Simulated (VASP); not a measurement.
Geometry relaxation, with input and output: HfS2 (part 1 of 4)

- system: HfS2 (P-3m1, 3 atoms in the cell)
- method: Kohn-Sham DFT of a periodic cell, PBEsol, VASP PAW PBE potentials, recommended, no spin polarisation (VASP 6.6.1)

The structure derives from a Materials Project entry.

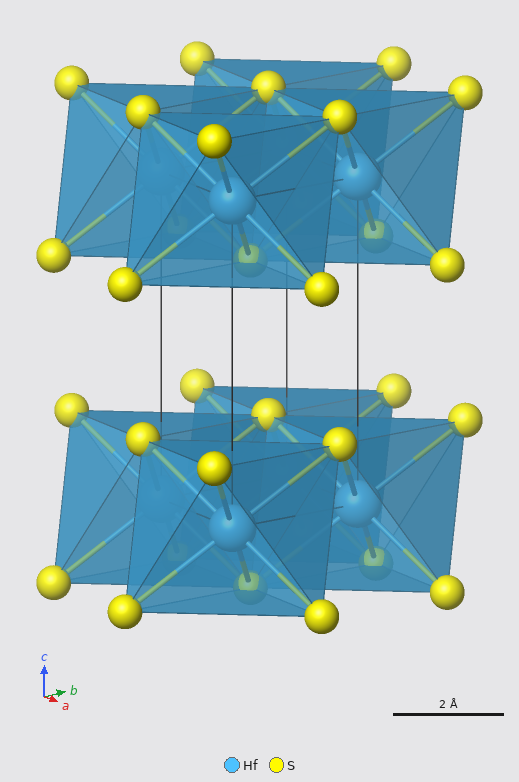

Figure 1. The structure as given in the input (polyhedral view of the cell of the calculation, seen slightly off an axis; polyhedra are completed across the faces of the cell).

INCAR:
```
SYSTEM = HfS2
ALGO = Fast ; EDIFF = 1E-7
EDIFFG = -0.003 ; ENCUT = 400
GGA = PS ; IBRION = 2
ISIF = 3 ; ISMEAR = 0
LASPH = .True. ; LCHARG = .False.
LREAL = .False. ; LWAVE = .False.
NELM = 80 ; NSW = 40
PREC = Accurate ; PSTRESS = 80
SIGMA = 0.02
```

KPOINTS:
```
k-points
0
Gamma
  12 12 6
  0 0 0
```

POSCAR:
```
HfS2
1.0
    3.6396641800      0.0000000000      0.0000000000
   -1.8198320900      3.1520416411      0.0000000000
    0.0000000000      0.0000000000      6.0555624700
Hf S
1 2
Direct
    0.0000000000      0.0000000000      0.0000000000
    0.6666666700      0.3333333300      0.7639520500
    0.3333333300      0.6666666700      0.2360479500
```

Hardware: 1 thread of Intel Xeon (Granite Rapids), 64 GiB of memory available, shared host.

Launched with:
```bash
cat potpaw_PBE.64/Hf_pv/POTCAR potpaw_PBE.64/S/POTCAR > POTCAR
mpirun -np 1 vasp_std > vasp.out
```

OSZICAR:
```
N       E                     dE             d eps       ncg     rms          rms(c)
DAV:   1     0.796769305352E+02    0.79677E+02   -0.97004E+03  3096   0.105E+03
DAV:   2    -0.210156272790E+02   -0.10069E+03   -0.98619E+02  3889   0.231E+02
DAV:   3    -0.256980188121E+02   -0.46824E+01   -0.46744E+01  4148   0.470E+01
DAV:   4    -0.257554482054E+02   -0.57429E-01   -0.57411E-01  4096   0.602E+00
DAV:   5    -0.257567955186E+02   -0.13473E-02   -0.13472E-02  4205   0.832E-01    0.503E+01
RMM:   6    -0.241160175434E+02    0.16408E+01   -0.36608E+00  3019   0.944E+00    0.344E+01
RMM:   7    -0.243285580834E+02   -0.21254E+00   -0.47604E+00  3158   0.111E+01    0.577E+00
RMM:   8    -0.240690918965E+02    0.25947E+00   -0.11644E+00  3001   0.620E+00    0.764E-01
RMM:   9    -0.240494418985E+02    0.19650E-01   -0.62816E-02  3000   0.182E+00    0.760E-01
RMM:  10    -0.240497344305E+02   -0.29253E-03   -0.16854E-02  3154   0.715E-01    0.257E-01
RMM:  11    -0.240496455376E+02    0.88893E-04   -0.41204E-03  3196   0.363E-01    0.200E-01
RMM:  12    -0.240496547040E+02   -0.91664E-05   -0.74178E-04  3123   0.157E-01    0.339E-02
RMM:  13    -0.240496670271E+02   -0.12323E-04   -0.21592E-04  3444   0.762E-02    0.246E-02
RMM:  14    -0.240496716216E+02   -0.45945E-05   -0.81177E-05  3066   0.432E-02    0.336E-02
RMM:  15    -0.240496672372E+02    0.43844E-05   -0.13500E-05  3020   0.239E-02    0.892E-03
RMM:  16    -0.240496674317E+02   -0.19456E-06   -0.51284E-06  3228   0.122E-02    0.611E-03
RMM:  17    -0.240496674751E+02   -0.43408E-07   -0.11567E-06  2850   0.556E-03    0.147E-03
RMM:  18    -0.240496675127E+02   -0.37616E-07   -0.15080E-07  1977   0.224E-03
   1 F= -.20580804E+02 E0= -.20580804E+02  d E =-.205808E+02
       N       E                     dE             d eps       ncg     rms          rms(c)
DAV:   1    -0.266098653294E+02   -0.25602E+01   -0.92775E+01  3217   0.762E+01    0.313E+01
RMM:   2    -0.239695008602E+02    0.26404E+01   -0.41614E+00  3000   0.151E+01    0.143E+01
RMM:   3    -0.231004567516E+02    0.86904E+00   -0.29585E+00  3000   0.119E+01    0.641E+00
RMM:   4    -0.231185901121E+02   -0.18133E-01   -0.25855E-01  3009   0.440E+00    0.587E+00
RMM:   5    -0.231269092324E+02   -0.83191E-02   -0.39864E-02  3019   0.176E+00    0.400E+00
RMM:   6    -0.231187180692E+02    0.81912E-02   -0.30485E-02  3018   0.136E+00    0.255E+00
RMM:   7    -0.231163877884E+02    0.23303E-02   -0.16387E-02  3000   0.973E-01    0.124E+00
RMM:   8    -0.231167795104E+02   -0.39172E-03   -0.49976E-03  3026   0.550E-01    0.235E-01
RMM:   9    -0.231166577066E+02    0.12180E-03   -0.12200E-03  3000   0.279E-01    0.345E-01
RMM:  10    -0.231166512117E+02    0.64949E-05   -0.22949E-04  3035   0.136E-01    0.454E-02
RMM:  11    -0.231166564747E+02   -0.52629E-05   -0.71200E-05  3151   0.648E-02    0.858E-02
RMM:  12    -0.231166564509E+02    0.23764E-07   -0.13525E-05  3194   0.320E-02    0.795E-02
RMM:  13    -0.231166565227E+02   -0.71771E-07   -0.56439E-06  3000   0.181E-02    0.194E-02
RMM:  14    -0.231166565664E+02   -0.43763E-07   -0.82904E-07  2823   0.757E-03
   2 F= -.20320199E+02 E0= -.20320199E+02  d E =0.260605E+00
       N       E                     dE             d eps       ncg     rms          rms(c)
DAV:   1    -0.251271686202E+02   -0.20105E+01   -0.30979E+01  3497   0.432E+01    0.206E+01
RMM:   2    -0.242654469855E+02    0.86172E+00   -0.17207E+00  3026   0.965E+00    0.929E+00
RMM:   3    -0.239559338825E+02    0.30951E+00   -0.11324E+00  3000   0.694E+00    0.254E+00
RMM:   4    -0.239616136744E+02   -0.56798E-02   -0.10365E-01  3174   0.249E+00    0.155E+00
RMM:   5    -0.239625007245E+02   -0.88705E-03   -0.16802E-02  3309   0.103E+00    0.912E-01
RMM:   6    -0.239625434006E+02   -0.42676E-04   -0.50819E-03  3050   0.568E-01    0.418E-01
RMM:   7    -0.239624190305E+02    0.12437E-03   -0.26818E-03  3006   0.396E-01    0.187E-01
RMM:   8    -0.239624992913E+02   -0.80261E-04   -0.77968E-04  3566   0.206E-01    0.217E-01
RMM:   9    -0.239625379091E+02   -0.38618E-04   -0.14924E-04  3135   0.972E-02    0.240E-01
RMM:  10    -0.239626175329E+02   -0.79624E-04   -0.13874E-04  3000   0.939E-02    0.329E-01
RMM:  11    -0.239625467105E+02    0.70822E-04   -0.26468E-05  3001   0.425E-02    0.263E-01
RMM:  12    -0.239625188162E+02    0.27894E-04   -0.15443E-05  3000   0.281E-02    0.224E-01
RMM:  13    -0.239625189236E+02   -0.10741E-06   -0.17138E-06  3212   0.101E-02    0.222E-01
RMM:  14    -0.239625196307E+02   -0.70711E-06   -0.27449E-07  2016   0.426E-03    0.220E-01
RMM:  15    -0.239625088460E+02    0.10785E-04   -0.18687E-06  3000   0.980E-03    0.185E-01
RMM:  16    -0.239624803364E+02    0.28510E-04   -0.25919E-05  5008   0.324E-02    0.997E-02
RMM:  17    -0.239624769307E+02    0.34057E-05   -0.18960E-06  3423   0.770E-03    0.904E-02
RMM:  18    -0.239624752520E+02    0.16787E-05   -0.56695E-07  2719   0.516E-03    0.845E-02
RMM:  19    -0.239624727253E+02    0.25267E-05   -0.77500E-07  2907   0.569E-03    0.723E-02
RMM:  20    -0.239624649292E+02    0.77962E-05   -0.14502E-05  5044   0.232E-02    0.220E-02
RMM:  21    -0.239624643542E+02    0.57495E-06   -0.96834E-07  3078   0.566E-03    0.132E-02
RMM:  22    -0.239624639117E+02    0.44249E-06   -0.49981E-07  2655   0.506E-03    0.144E-03
RMM:  23    -0.239624638959E+02    0.15850E-07   -0.10336E-07  1900   0.242E-03
   3 F= -.20778817E+02 E0= -.20778817E+02  d E =-.198012E+00
       N       E                     dE             d eps       ncg     rms          rms(c)
DAV:   1    -0.239549422942E+02    0.75216E-02   -0.12947E-02  3987   0.874E-01    0.364E-01
RMM:   2    -0.239545710411E+02    0.37125E-03   -0.66274E-04  3006   0.186E-01    0.166E-01
RMM:   3    -0.239544463989E+02    0.12464E-03   -0.46360E-04  3000   0.142E-01    0.588E-02
RMM:   4    -0.239544494744E+02   -0.30755E-05   -0.40762E-05  3084   0.517E-02    0.455E-02
RMM:   5    -0.239544512204E+02   -0.17460E-05   -0.68870E-06  3187   0.216E-02    0.289E-02
RMM:   6    -0.239544530036E+02   -0.17832E-05   -0.29457E-06  3072   0.134E-02    0.142E-02
RMM:   7    -0.239544528770E+02    0.12665E-06   -0.16307E-06  3000   0.964E-03    0.644E-03
RMM:   8    -0.239544528901E+02   -0.13167E-07   -0.38887E-07  2435   0.496E-03
   4 F= -.20779051E+02 E0= -.20779051E+02  d E =-.198246E+00
       N       E                     dE             d eps       ncg     rms          rms(c)
DAV:   1    -0.240057940932E+02   -0.51341E-01   -0.67784E+00  3000   0.155E+01    0.186E+00
RMM:   2    -0.239787655409E+02    0.27029E-01   -0.27089E-01  3001   0.392E+00    0.809E-01
RMM:   3    -0.239682345672E+02    0.10531E-01   -0.62251E-02  3004   0.184E+00    0.556E-01
RMM:   4    -0.239668214126E+02    0.14132E-02   -0.14627E-02  3027   0.891E-01    0.313E-01
RMM:   5    -0.239668048309E+02    0.16582E-04   -0.38177E-03  3058   0.464E-01    0.110E-01
RMM:   6    -0.239669083194E+02   -0.10349E-03   -0.10699E-03  3259   0.245E-01    0.525E-02
RMM:   7    -0.239669256414E+02   -0.17322E-04   -0.20176E-04  3395   0.110E-01    0.504E-02
RMM:   8    -0.239669311928E+02   -0.55514E-05   -0.48428E-05  3021   0.566E-02    0.934E-02
RMM:   9    -0.239669305370E+02    0.65580E-06   -0.14144E-05  3004   0.297E-02    0.326E-02
RMM:  10    -0.239669302800E+02    0.25703E-06   -0.35572E-06  3083   0.157E-02    0.201E-02
RMM:  11    -0.239669303916E+02   -0.11162E-06   -0.83296E-07  2803   0.678E-03    0.202E-02
RMM:  12    -0.239669305235E+02   -0.13194E-06   -0.25662E-07  2110   0.371E-03    0.238E-02
RMM:  13    -0.239669304069E+02    0.11664E-06   -0.62623E-07  2680   0.552E-03    0.825E-03
RMM:  14    -0.239669305663E+02   -0.15941E-06   -0.60549E-07  2632   0.502E-03    0.349E-03
RMM:  15    -0.239669305708E+02   -0.44872E-08   -0.50620E-08  1899   0.197E-03
   5 F= -.20876092E+02 E0= -.20876092E+02  d E =-.970408E-01
       N       E                     dE             d eps       ncg     rms          rms(c)
DAV:   1    -0.241958002500E+02   -0.22887E+00   -0.62451E+01  3000   0.478E+01    0.741E+00
RMM:   2    -0.239335279366E+02    0.26227E+00   -0.27325E+00  3001   0.121E+01    0.243E+00
RMM:   3    -0.238439394923E+02    0.89588E-01   -0.58005E-01  3003   0.566E+00    0.184E+00
RMM:   4    -0.238353544330E+02    0.85851E-02   -0.10815E-01  3023   0.255E+00    0.121E+00
RMM:   5    -0.238337833792E+02    0.15711E-02   -0.31807E-02  3052   0.139E+00    0.230E-01
RMM:   6    -0.238345389655E+02   -0.75559E-03   -0.10171E-02  3177   0.779E-01    0.187E-01
RMM:   7    -0.238347587703E+02   -0.21980E-03   -0.21966E-03  3381   0.361E-01    0.267E-01
RMM:   8    -0.238348017962E+02   -0.43026E-04   -0.46549E-04  3332   0.176E-01    0.286E-01
RMM:   9    -0.238347905000E+02    0.11296E-04   -0.78994E-05  3152   0.746E-02    0.262E-01
RMM:  10    -0.238347874443E+02    0.30557E-05   -0.18715E-05  3185   0.382E-02    0.247E-01
RMM:  11    -0.238347746433E+02    0.12801E-04   -0.44222E-06  3011   0.173E-02    0.228E-01
RMM:  12    -0.238347656901E+02    0.89532E-05   -0.33260E-06  3007   0.124E-02    0.206E-01
RMM:  13    -0.238347645705E+02    0.11196E-05   -0.74900E-07  2754   0.602E-03    0.202E-01
RMM:  14    -0.238347633583E+02    0.12123E-05   -0.31539E-07  2350   0.314E-03    0.202E-01
RMM:  15    -0.238347568409E+02    0.65173E-05   -0.16424E-06  3000   0.849E-03    0.177E-01
RMM:  16    -0.238347349218E+02    0.21919E-04   -0.42949E-05  5165   0.386E-02    0.471E-02
RMM:  17    -0.238347325052E+02    0.24166E-05   -0.65082E-06  3839   0.110E-02    0.410E-02
RMM:  18    -0.238347326567E+02   -0.15150E-06   -0.21508E-07  2008   0.365E-03    0.433E-02
RMM:  19    -0.238347314444E+02    0.12123E-05   -0.41041E-06  4086   0.113E-02    0.105E-02
RMM:  20    -0.238347314910E+02   -0.46600E-07   -0.72508E-07  2704   0.484E-03
   6 F= -.20988558E+02 E0= -.20988528E+02  d E =-.209507E+00
       N       E                     dE             d eps       ncg     rms          rms(c)
DAV:   1    -0.239698991404E+02   -0.13517E+00   -0.13367E+01  3028   0.238E+01    0.287E+00
RMM:   2    -0.238505128615E+02    0.11939E+00   -0.61391E-01  3000   0.566E+00    0.133E+00
RMM:   3    -0.238321239738E+02    0.18389E-01   -0.11206E-01  3019   0.224E+00    0.706E-01
RMM:   4    -0.238292578936E+02    0.28661E-02   -0.29184E-02  3024   0.114E+00    0.423E-01
RMM:   5    -0.238292287283E+02    0.29165E-04   -0.61951E-03  3109   0.579E-01    0.167E-01
RMM:   6    -0.238294009253E+02   -0.17220E-03   -0.17927E-03  3410   0.285E-01    0.104E-01
RMM:   7    -0.238294160488E+02   -0.15124E-04   -0.18777E-04  3156   0.111E-01    0.446E-02
RMM:   8    -0.238294188606E+02   -0.28118E-05   -0.50624E-05  3172   0.535E-02    0.304E-02
RMM:   9    -0.238294183564E+02    0.50417E-06   -0.17769E-05  3074   0.296E-02    0.133E-02
RMM:  10    -0.238294187472E+02   -0.39077E-06   -0.41522E-06  3422   0.149E-02    0.146E-02
RMM:  11    -0.238294188037E+02   -0.56465E-07   -0.56438E-07  2489   0.614E-03
   7 F= -.21054633E+02 E0= -.21054614E+02  d E =-.660750E-01
       N       E                     dE             d eps       ncg     rms          rms(c)
DAV:   1    -0.238395866597E+02   -0.10168E-01   -0.37471E+00  3028   0.128E+01    0.149E+00
RMM:   2    -0.238104852468E+02    0.29101E-01   -0.16361E-01  3000   0.299E+00    0.729E-01
RMM:   3    -0.238050955561E+02    0.53897E-02   -0.26936E-02  3004   0.115E+00    0.410E-01
RMM:   4    -0.238039718170E+02    0.11237E-02   -0.86127E-03  3026   0.610E-01    0.210E-01
RMM:   5    -0.238039907290E+02   -0.18912E-04   -0.15254E-03  3142   0.287E-01    0.922E-02
RMM:   6    -0.238040317375E+02   -0.41008E-04   -0.42549E-04  3408   0.140E-01    0.615E-02
RMM:   7    -0.238040377790E+02   -0.60416E-05   -0.45874E-05  3110   0.560E-02    0.197E-02
RMM:   8    -0.238040369202E+02    0.85878E-06   -0.17656E-05  3055   0.298E-02    0.845E-03
RMM:   9    -0.238040372844E+02   -0.36419E-06   -0.40573E-06  3344   0.137E-02    0.816E-03
RMM:  10    -0.238040372769E+02    0.75133E-08   -0.13362E-06  2982   0.784E-03    0.149E-02
RMM:  11    -0.238040373712E+02   -0.94270E-07   -0.53542E-07  2552   0.461E-03
   8 F= -.21067648E+02 E0= -.21067610E+02  d E =-.790896E-01
       N       E                     dE             d eps       ncg     rms          rms(c)
DAV:   1    -0.237987202023E+02    0.53171E-02   -0.11293E-01  3511   0.223E+00    0.252E-01
RMM:   2    -0.237978421039E+02    0.87810E-03   -0.47786E-03  3000   0.500E-01    0.133E-01
RMM:   3    -0.237976789447E+02    0.16316E-03   -0.81953E-04  3005   0.198E-01    0.701E-02
RMM:   4    -0.237976408021E+02    0.38143E-04   -0.24210E-04  3037   0.104E-01    0.358E-02
RMM:   5    -0.237976419827E+02   -0.11807E-05   -0.51359E-05  3198   0.500E-02    0.187E-02
RMM:   6    -0.237976437001E+02   -0.17174E-05   -0.11045E-05  3451   0.230E-02    0.896E-03
RMM:   7    -0.237976439717E+02   -0.27152E-06   -0.14533E-06  3137   0.947E-03    0.303E-03
RMM:   8    -0.237976438902E+02    0.81418E-07   -0.34782E-07  2223   0.465E-03
   9 F= -.21067944E+02 E0= -.21067908E+02  d E =-.793862E-01
       N       E                     dE             d eps       ncg     rms          rms(c)
DAV:   1    -0.238958747745E+02   -0.98231E-01   -0.14069E+00  3301   0.840E+00    0.253E+00
RMM:   2    -0.238727477126E+02    0.23127E-01   -0.78482E-02  3042   0.198E+00    0.789E-01
RMM:   3    -0.238661227016E+02    0.66250E-02   -0.21031E-02  3001   0.104E+00    0.213E-01
RMM:   4    -0.238653473063E+02    0.77540E-03   -0.50642E-03  3032   0.524E-01    0.182E-01
RMM:   5    -0.238653500435E+02   -0.27373E-05   -0.75887E-04  3207   0.212E-01    0.724E-02
RMM:   6    -0.238653523070E+02   -0.22634E-05   -0.24437E-04  3157   0.116E-01    0.265E-02
RMM:   7    -0.238653568638E+02   -0.45569E-05   -0.55965E-05  3275   0.566E-02    0.155E-02
RMM:   8    -0.238653579318E+02   -0.10679E-05   -0.13338E-05  3572   0.283E-02    0.142E-02
RMM:   9    -0.238653577838E+02    0.14795E-06   -0.15378E-06  3015   0.113E-02    0.558E-03
RMM:  10    -0.238653577768E+02    0.69783E-08   -0.79495E-07  2939   0.693E-03
  10 F= -.21081043E+02 E0= -.21081025E+02  d E =-.130985E-01
       N       E                     dE             d eps       ncg     rms          rms(c)
DAV:   1    -0.238913178566E+02   -0.25960E-01   -0.19750E-01  3378   0.315E+00    0.945E-01
RMM:   2    -0.238881055502E+02    0.32123E-02   -0.10559E-02  3045   0.728E-01    0.300E-01
RMM:   3    -0.238871708467E+02    0.93470E-03   -0.29538E-03  3002   0.388E-01    0.786E-02
RMM:   4    -0.238870738094E+02    0.97037E-04   -0.68570E-04  3037   0.193E-01    0.690E-02
RMM:   5    -0.238870726430E+02    0.11664E-05   -0.10115E-04  3231   0.774E-02    0.279E-02
RMM:   6    -0.238870715956E+02    0.10474E-05   -0.34260E-05  3144   0.434E-02    0.887E-03
RMM:   7    -0.238870722763E+02   -0.68067E-06   -0.76456E-06  3266   0.210E-02    0.678E-03
RMM:   8    -0.238870723808E+02   -0.10451E-06   -0.18784E-06  3324   0.104E-02    0.576E-03
RMM:   9    -0.238870722772E+02    0.10362E-06   -0.21417E-07  2020   0.425E-03    0.187E-03
RMM:  10    -0.238870723209E+02   -0.43781E-07   -0.89371E-08  1901   0.239E-03
  11 F= -.21082088E+02 E0= -.21082068E+02  d E =-.141435E-01
       N       E                     dE             d eps       ncg     rms          rms(c)
DAV:   1    -0.238709975586E+02    0.16075E-01   -0.89893E-01  3056   0.670E+00    0.203E+00
RMM:   2    -0.238683978495E+02    0.25997E-02   -0.39462E-02  3004   0.149E+00    0.993E-01
RMM:   3    -0.238675394731E+02    0.85838E-03   -0.11804E-02  3044   0.720E-01    0.359E-01
RMM:   4    -0.238674666446E+02    0.72829E-04   -0.14724E-03  3050   0.309E-01    0.131E-01
RMM:   5    -0.238674738761E+02   -0.72315E-05   -0.32255E-04  3273   0.126E-01    0.881E-02
RMM:   6    -0.238674784919E+02   -0.46159E-05   -0.51546E-05  3027   0.540E-02    0.252E-02
RMM:   7    -0.238674770081E+02    0.14839E-05   -0.16038E-05  3074   0.276E-02    0.104E-02
RMM:   8    -0.238674774534E+02   -0.44534E-06   -0.53524E-06  3296   0.139E-02    0.777E-03
RMM:   9    -0.238674775121E+02   -0.58736E-07   -0.60001E-07  2526   0.579E-03
  12 F= -.21082007E+02 E0= -.21081998E+02  d E =0.808798E-04
       N       E                     dE             d eps       ncg     rms          rms(c)
DAV:   1    -0.238813917114E+02   -0.13914E-01   -0.22836E-01  3042   0.340E+00    0.101E+00
RMM:   2    -0.238806461064E+02    0.74561E-03   -0.10533E-02  3011   0.755E-01    0.497E-01
RMM:   3    -0.238804165423E+02    0.22956E-03   -0.30661E-03  3051   0.368E-01    0.178E-01
RMM:   4    -0.238803975549E+02    0.18987E-04   -0.40246E-04  3066   0.160E-01    0.645E-02
RMM:   5    -0.238803950102E+02    0.25448E-05   -0.82344E-05  3211   0.650E-02    0.382E-02
RMM:   6    -0.238803952108E+02   -0.20060E-06   -0.15823E-05  3032   0.286E-02    0.109E-02
RMM:   7    -0.238803950538E+02    0.15697E-06   -0.50816E-06  3031   0.149E-02    0.559E-03
RMM:   8    -0.238803952257E+02   -0.17189E-06   -0.17164E-06  3064   0.760E-03    0.385E-03
RMM:   9    -0.238803952187E+02    0.69979E-08   -0.14112E-07  1948   0.279E-03
  13 F= -.21085092E+02 E0= -.21085072E+02  d E =-.300431E-02
```

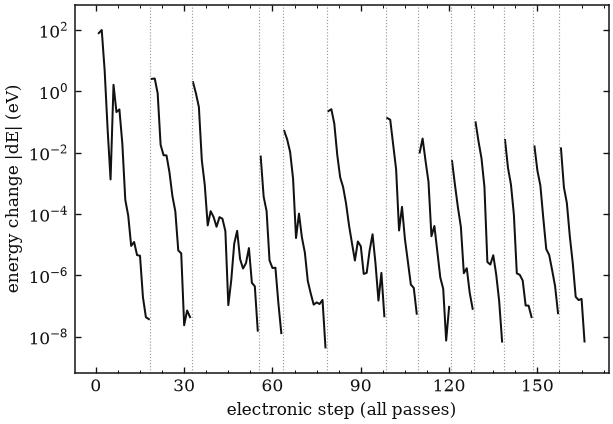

Figure 2. Convergence of the self-consistent field: energy change |dE| against the electronic step. Each stretch between dotted lines is the SCF of one geometry step of a relaxation. The 13 ionic steps take 8 to 23 electronic steps each. The density is held fixed in the first few steps, and dE rises again when its update begins.

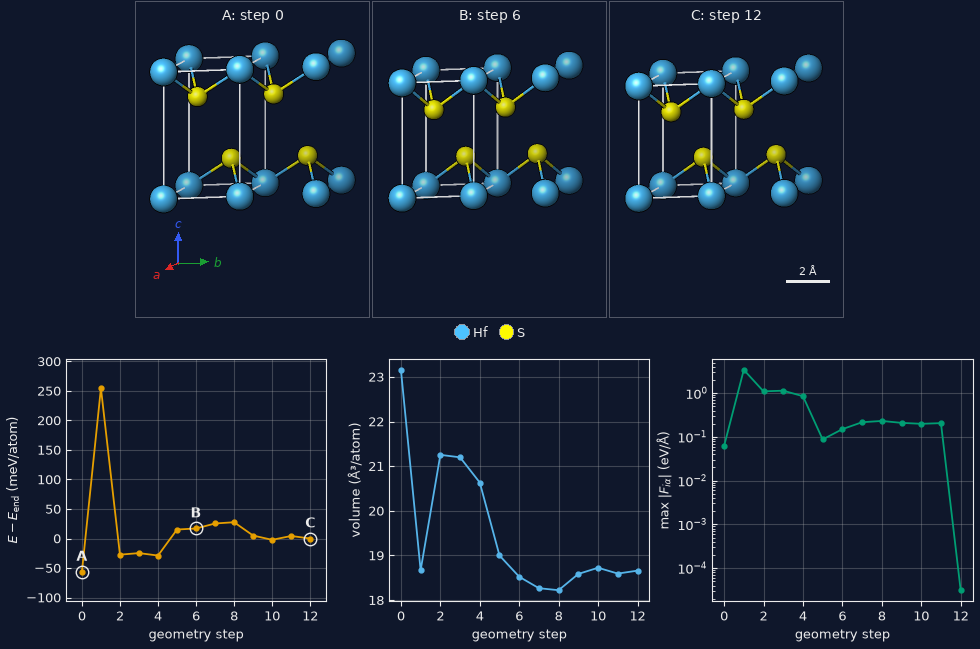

Figure 3. Frames of the relaxation (ball-and-stick view of the cell of the calculation, repeated 1 × 2 × 1, seen slightly off an axis) above the curves, on which the letters mark them (steps are counted from 0).

Time and hardware: the PBEsol cell relaxation behind this (3 atoms in its input) took 4 min of wall time on one MPI rank of Intel Xeon 6975P-C (Granite Rapids). The machine was shared with other jobs, which can slow a run.
